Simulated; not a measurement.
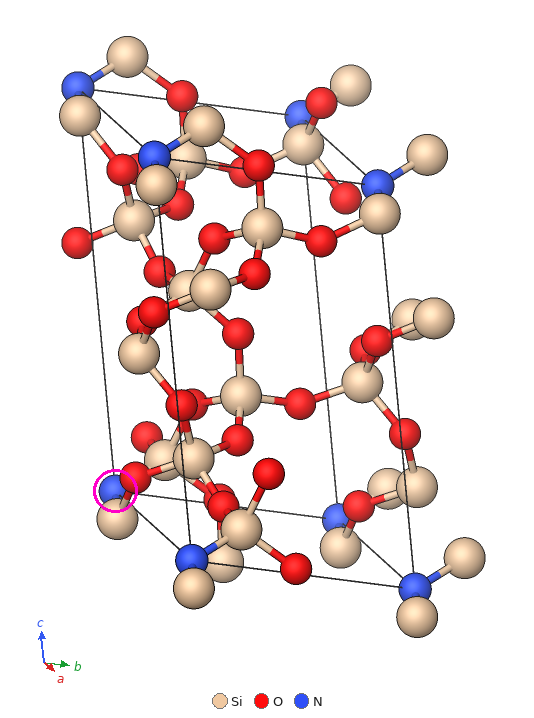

The image is a ball-and-stick drawing of a crystal, viewed slightly off an axis. One cell (the run's own, in a reduced setting) is framed, with atoms on its boundary repeated. Atoms just outside the outline that bond to atoms inside are added.

The bonds drawn are N–Si up to 2.11 Å, O–Si up to 2.05 Å (cut-off distances).

The composition is Si8NO15.

Q: How many neighbours does O have, and of what kind?

A: Two Si in a bent arrangement.

Q: Describe the bonded network.

A: The bonds build a three-dimensional framework.

The model was built from a structure as deposited in the Crystallography Open Database, repeated into a supercell with a point defect put in. The atoms were relaxed in a fixed cell with DFT, PBE, plane-wave PAW, scalar-relativistic.

Cost: the run behind this (24 atoms in its input) took 4.3 min of wall time on one thread of Arm Neoverse V2. The host was shared, so the time is rough. The program was a development build.
